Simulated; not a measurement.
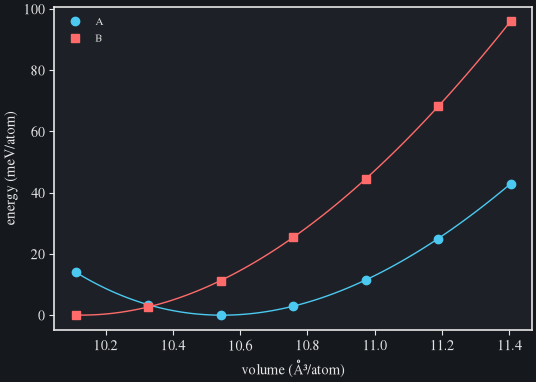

The figure compares two calculations of the energy against volume, each curve from its own zero. The first is for CoSi, space group Pm-3m (No. 221).

The cell holds 2 atoms.

How it was computed, with an electronic-structure code: all-electron LAPW DFT, collinear spins; energies at scaled volumes of the given cell, shape and fractions fixed, counted from the fit's minimum, third-order Birch-Murnaghan fit. Level: LDA, collinear spin.

```json
{"setting": "k mesh", "value": "10×10×10"}
{"setting": "occupations", "value": "Fermi–Dirac"}
{"setting": "smearing width", "value": "0.05 eV"}
{"setting": "potentials", "value": "all electron LAPW, scalar relativistic"}
{"setting": "program settings", "value": "basis error eV/atom 0.001"}
```

In the second, the level changes from LDA to r2SCAN.

> Which of A and B is the second calculation, and what did the change do?

A. The equilibrium volume rises from 10.13 to 10.55 Å³/atom (+4.1 %) and the bulk modulus hardly changes (227 and 231 GPa).

For LDA, limits of the calculation: the fit and the printed pressures may not fully agree, or the minimum may lie near the end of the range; the program warns: seeded moment not kept.

V0 and the bulk modulus come from third-order Birch–Murnaghan fits.

Wall times with 2 atoms in the input: LDA equation of state, 31 s; r2SCAN equation of state, 61 s. They ran on 2 threads of AMD EPYC 9R45 (Zen 5). This isn't a like-for-like benchmark. The hosts were shared, and the program was a development build.
